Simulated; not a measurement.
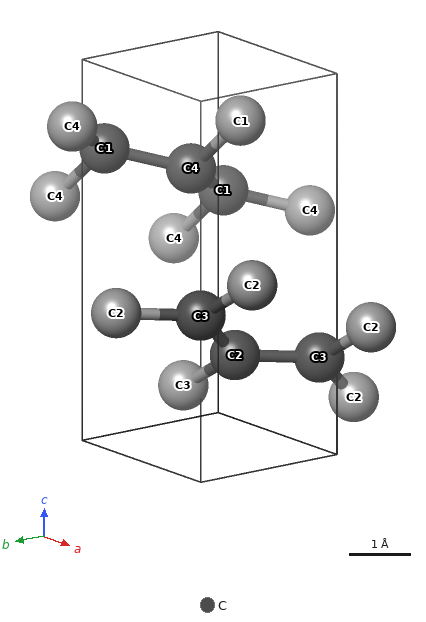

Figure 1. The structure as given in the input (ball-and-stick view of the cell of the calculation, seen at an oblique angle; neighbours outside the cell are drawn fainter; atoms are numbered from 1 in the order of the input). An atom can appear more than once, as a periodic image. Near neighbours in the periodic cell (some may lie outside the picture): C has 3 C at 1.20 to 1.61 Å.

## Mending a geometry relaxation on C

System: C (4 atoms in the cell).
Method of run A: DFT LDA, scalar-relativistic, plane waves, PAW, no spin polarisation.

The structure derives from a Materials Project entry. The run did not end well. Text and figures count atoms from 1; the logs count them from 0 in places.

### Input file, run A
```yaml
crystal:
  lattice:
    - [1.22804797, -2.12706182, 0.0]
    - [1.22804797, 2.12706182, 0.0]
    - [0.0, 0.0, 7.17326776]
  atoms:
    - { symbol: C, position: [0.0415481142, 0.872067854, 0.7616914972] }
    - { symbol: C, position: [0.5611972282, 0.3666555425, 0.2396040473] }
    - { symbol: C, position: [0.975212007, 0.1077966099, 0.2598391235] }
    - { symbol: C, position: [0.4831163794, 0.6214574256, 0.7394209038] }
basis:
  ecutwfc: 420
kpoints:
  mp_grid: { grid: [12, 12, 4] }
hamiltonian:
  xc: lda
scf:
  occupations: { method: gaussian, width: 0.1 }
output:
  forces: true
  stress: true
  eigenvalues: true
relax:
  adjacent_minimum: "off"
  f_tol: 0.005
  max_steps: 2
  cell: { stress_tol: 0.05 }
```

Command:
```bash
dft run input.yaml --threads 1 --pin off --max-ram 2560MiB --backend cpu --events-out ev --progress --plain --runs-dir out
```

Hardware: 1 thread of AMD EPYC (Zen 3), 189 GiB of memory available, shared host.

### Output, shortened to warnings, some set-up lines, iterations and results (run A)
```
Error: variable-cell relaxation did not converge after 2 steps: max|allowed force component| = 5.85e0 eV/Å (threshold 5.0e-3), largest principal stress residual = 4.39e1 GPa on the free part of the cell (threshold 5.0e-2). Raise `relax.max_steps` over both its present limit and 2, loosen the thresholds, or start from a cell closer to the target (`relax.cell.p_target` or …
Basis set: ecut = 420 eV, 713 PW (Γ)
Symmetry: 1 space group operations
k-points: 292 of 576 (time reversal used)
Initial density: superposition of atomic densities (neutral atoms: chi_scale 0, normalization atom), corrected by the library's trained network
[...]
SCF iter   1: F=—  HF=-968.855187 eV  |F-HF|=—  |Δ(HF+E_count)|=         —  Δρ=9.17e-3  dr2=2.65e-2  ethr=1.77e-3  ⟨swp⟩=5.3  Hψ=19960  notcnv=0
SCF iter   2: F=—  HF=-968.846699 eV  |F-HF|=—  |Δ(HF+E_count)|=   8.49e-3  Δρ=2.17e-3  dr2=1.72e-3  ethr=1.66e-4  ⟨swp⟩=2.3  Hψ=8128  notcnv=0
SCF iter   3: F=—  HF=-968.846160 eV  |F-HF|=—  |Δ(HF+E_count)|=   5.39e-4  Δρ=8.54e-4  dr2=8.57e-4  ethr=1.07e-5  ⟨swp⟩=2.0  Hψ=5595  notcnv=0
SCF iter   4: F=—  HF=-968.845905 eV  |F-HF|=—  |Δ(HF+E_count)|=   2.55e-4  Δρ=3.20e-4  dr2=2.65e-5  ethr=5.36e-6  ⟨swp⟩=2.2  Hψ=4421  notcnv=0
SCF iter   5: F=—  HF=-968.845903 eV  |F-HF|=—  |Δ(HF+E_count)|=   1.64e-6  Δρ=1.55e-4  dr2=1.57e-5  ethr=1.66e-7  ⟨swp⟩=2.2  Hψ=5754  notcnv=0
[...]
SCF 1 converged in 7 iterations: F = -968.845900 eV  dr2 = 1.56e-8
[...]
SCF iter   8: F=—  HF=-971.076808 eV  |F-HF|=—  |Δ(HF+E_count)|=   3.64e-8  Δρ=3.52e-6  dr2=2.88e-9  ethr=4.18e-10  ⟨swp⟩=2.6  Hψ=5989  notcnv=0
SCF iter   9: F=—  HF=-971.076808 eV  |F-HF|=—  |Δ(HF+E_count)|=  5.32e-10  Δρ=1.68e-6  dr2=1.17e-9  ethr=1.80e-11  ⟨swp⟩=2.1  Hψ=5665  notcnv=0
SCF iter  10: F=-971.076808 eV  HF=-971.076808 eV  |F-HF|=3.87e-12  |Δ(HF+E_count)|=  2.93e-10  Δρ=1.76e-7  dr2=6.68e-12  ethr=1.00e-12  ⟨swp⟩=3.8  Hψ=15632  notcnv=0
SCF 2 converged in 10 iterations: F = -971.076808 eV  dr2 = 6.68e-12
relax step   2: F+E_penalty+E_count = -971.07680843 eV  Δ(F+E_penalty+E_count) = -2.231e0 eV  max|allowed force component| = 5.848e0 eV/Å  Δτ_max = 0.1209 Å  P = -11.941 GPa  …
Step failed. What follows is not a result of the run: it is the report of the last solve that finished, which converged after 10 SCF iterations.
Free energy (F): -971.076808 eV
Harris-Foulkes:  -971.076808 eV  (|F-HF|=3.87e-12)
Internal energy: -971.076802 eV  (E = F + TS)
E sigma→0 (E₀):  -971.076805 eV
Entropy (-TS):   -0.000006 eV (-0.002 meV/atom)
Fermi energy:    5.906309 eV
--- Per-component energies (eV) ---
  E_band       = -48.366016
  E_kinetic    = 359.115824
  E_local      = -651.554921  (includes V_loc(G=0)·N_el)
  E_nonlocal   = 112.983583
  E_hartree    = 197.823458
  E_xc         = -188.588085
  E_vxc        = -234.373474  (∫ρ·V_xc dr)
  E_paw        = -367.144094  (= ΣΔE_a)
  E_vpaw       = -30.184004  (= ΣTr[D̂ρ^β])
  E_aug_tail   = 0.000045  (compensation charges beyond the density's cutoff)
  E_ewald      = -433.963942
  E_core_change = 0.251330  (= ΣΔE_core)
  E_smearing   = -0.000006  (= −TS)
  E_closure    = -0.000000  (closes the sum)
  Σ components = -971.076808   (vs F -971.076808, Δ=0.00e0)
--- Forces (eV/Å), atoms counted from 1 ---
  atom   1  C      5.84733972    -1.58826883     0.56581552
  atom   2  C      4.63523017    -0.48249427    -0.69652301
  atom   3  C     -4.63487831     0.48050758     0.69575674
  atom   4  C     -5.84769049     1.59025518    -0.56504834
  max |Σ_I F_I| component: 1.08e-6 eV/Å
--- Stress (GPa, compression-positive) ---
       -6.142563     -23.272305      -0.013072
      -23.272305     -30.623905       0.248238
       -0.013072       0.248238      -1.439984
  P = ⅓ Tr σ = -12.7355 GPa (-127.355 kbar)
End of that report.
Error: variable-cell relaxation did not converge after 2 steps: max|allowed force component| = 5.85e0 eV/Å (threshold 5.0e-3), largest principal stress residual = 4.39e1 GPa on the free part of the cell (threshold 5.0e-2). Raise `relax.max_steps` over both its present limit and 2, loosen the …
```

Diagnose this run and give a change of the input that cures it.

Answer. The run did not converge: “variable-cell relaxation did not converge after 2 steps: max|allowed force component| = 5.85e0 eV/Å (threshold 5.0e-3), largest principal stress residual = 4.39e1 GPa on the free part of the cell (threshold 5.0e-2). Raise `relax.max_steps` over both its present limit and 2, loosen the thresholds, or start from a cell closer to the target (`relax.cell.p_target` or `relax.cell.sigma_target`) …” Its last values aren't those of a finished run.

A run of the same system that converges differs from this input as follows (lines with − go, lines with + come):
```diff
-  max_steps: 2
+  max_steps: 100
```

### Output, shortened to warnings, some set-up lines, iterations and results (run B)
```
Basis set: ecut = 420 eV, 713 PW (Γ)
Symmetry: 1 space group operations
k-points: 292 of 576 (time reversal used)
Initial density: superposition of atomic densities (neutral atoms: chi_scale 0, normalization atom), corrected by the library's trained network
[...]
SCF iter   1: F=—  HF=-968.855187 eV  |F-HF|=—  |Δ(HF+E_count)|=         —  Δρ=9.17e-3  dr2=2.65e-2  ethr=1.77e-3  ⟨swp⟩=5.3  Hψ=19960  notcnv=0
SCF iter   2: F=—  HF=-968.846699 eV  |F-HF|=—  |Δ(HF+E_count)|=   8.49e-3  Δρ=2.17e-3  dr2=1.72e-3  ethr=1.66e-4  ⟨swp⟩=2.3  Hψ=8128  notcnv=0
SCF iter   3: F=—  HF=-968.846160 eV  |F-HF|=—  |Δ(HF+E_count)|=   5.39e-4  Δρ=8.54e-4  dr2=8.57e-4  ethr=1.07e-5  ⟨swp⟩=2.0  Hψ=5595  notcnv=0
SCF iter   4: F=—  HF=-968.845905 eV  |F-HF|=—  |Δ(HF+E_count)|=   2.55e-4  Δρ=3.20e-4  dr2=2.65e-5  ethr=5.36e-6  ⟨swp⟩=2.2  Hψ=4421  notcnv=0
SCF iter   5: F=—  HF=-968.845903 eV  |F-HF|=—  |Δ(HF+E_count)|=   1.64e-6  Δρ=1.55e-4  dr2=1.57e-5  ethr=1.66e-7  ⟨swp⟩=2.2  Hψ=5754  notcnv=0
[... 181 lines ...]
SCF iter   6: F=-971.927748 eV  HF=-971.927748 eV  |F-HF|=6.82e-13  |Δ(HF+E_count)|=  1.14e-12  Δρ=8.83e-9  dr2=3.40e-14  ethr=1.00e-12  ⟨swp⟩=1.0  Hψ=3504  notcnv=0
SCF iter   7: F=-971.927748 eV  HF=-971.927748 eV  |F-HF|=0.00e0  |Δ(HF+E_count)|=  2.27e-13  Δρ=2.16e-9  dr2=1.74e-15  ethr=1.00e-12  ⟨swp⟩=1.0  Hψ=3504  notcnv=0
SCF iter   8: F=-971.927748 eV  HF=-971.927748 eV  |F-HF|=1.14e-13  |Δ(HF+E_count)|=  3.41e-13  Δρ=9.53e-10  dr2=8.97e-16  ethr=1.00e-12  ⟨swp⟩=1.8  Hψ=9137  notcnv=0
SCF 23 converged in 8 iterations: F = -971.927748 eV  dr2 = 8.97e-16
relax step  23: F+E_penalty+E_count = -971.92774843 eV  Δ(F+E_penalty+E_count) = +8.161e-4 eV  max|allowed force component| = 2.484e-3 eV/Å  Δτ_max = 0.0000 Å  P = -0.006 GPa …
basis re-selected at this cell: Δ(F+E_penalty+E_count) = +8.161e-4 eV, ΔP = -0.009 GPa vs the last step (what re-selecting the basis moved, of the pressure what is left beyond the Pulay correction that the steps carried, after the strain that the cell walked since its last selection, with what the …
SCF converged after 8 iterations
Free energy (F): -971.927748 eV
Harris-Foulkes:  -971.927748 eV  (|F-HF|=1.14e-13)
Internal energy: -971.925849 eV  (E = F + TS)
E sigma→0 (E₀):  -971.926798 eV
Entropy (-TS):   -0.001900 eV (-0.475 meV/atom)
Fermi energy:    6.973515 eV
--- Per-component energies (eV) ---
  E_band       = -34.247875
  E_kinetic    = 366.145753
  E_local      = -610.413536  (includes V_loc(G=0)·N_el)
  E_nonlocal   = 114.291635
  E_hartree    = 181.937219
  E_xc         = -190.716402
  E_vxc        = -237.140809  (∫ρ·V_xc dr)
  E_paw        = -367.849492  (= ΣΔE_a)
  E_vpaw       = -31.005394  (= ΣTr[D̂ρ^β])
  E_aug_tail   = 0.000037  (compensation charges beyond the density's cutoff)
  E_ewald      = -465.572394
  E_core_change = 0.251330  (= ΣΔE_core)
  E_smearing   = -0.001900  (= −TS)
  E_closure    = -0.000000  (closes the sum)
  Σ components = -971.927748   (vs F -971.927748, Δ=0.00e0)
--- Forces (eV/Å), atoms counted from 1 ---
  atom   1  C     -0.00245796     0.00051578     0.00026308
  atom   2  C     -0.00154533    -0.00052634    -0.00017304
  atom   3  C      0.00151877     0.00064190    -0.00012855
  atom   4  C      0.00248439    -0.00063071     0.00003850
  max |Σ_I F_I| component: 6.27e-7 eV/Å
--- Stress (GPa, compression-positive) ---
        0.018579       0.000510       0.008657
        0.000510       0.006088      -0.002081
        0.008657      -0.002081      -0.042942
  P = ⅓ Tr σ = -0.0061 GPa (-0.061 kbar)
--- Relaxed structure (20 steps of the walk, 20 accepted, 3 SCFs on fresh bases) ---
  F+E_penalty+E_count = -971.92774843 eV   max|allowed force component| = 2.484e-3 eV/Å   (the final SCF, on the basis selected at the relaxed cell)
  cell:  # Å, volume = 34.3922 Å³
    - [1.22246662676341, -2.1174523732501, 0.005242597077091559]
    - [1.2224923887657515, 2.1174672468068443, 0.002409187579741441]
    - [0.022347783444209766, -0.0047776714355719585, 6.643213879224513]
  atoms:
    - { symbol: C, position: [0.014308235897982701, 0.9923046435341786, 0.7500811171124184] }
[...]
```

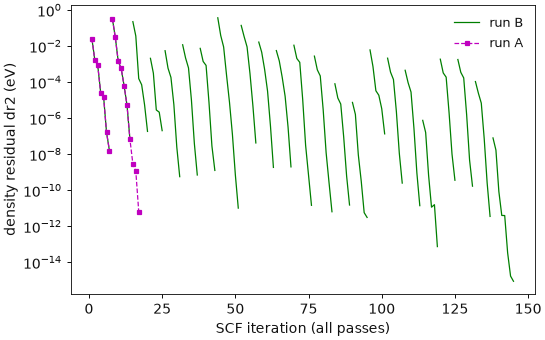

Figure 2. Convergence of the two runs: density residual dr2 against the SCF iteration. A break in a curve parts two SCF passes. Run B takes 145 iterations in all, and run A stops after 17.

### The two runs side by side

```csv
quantity,run A,run B
outcome,not converged,converged
free energy per atom (eV),–,−242.9819
gap on the mesh (eV),–,0.00
pressure (GPa),–,−0.01
volume per atom (Å³),–,8.60
largest force (eV/Å),–,0.003
SCF iterations,–,145
irreducible k-points,–,292
wall time (shared host),70 s,11 min
```
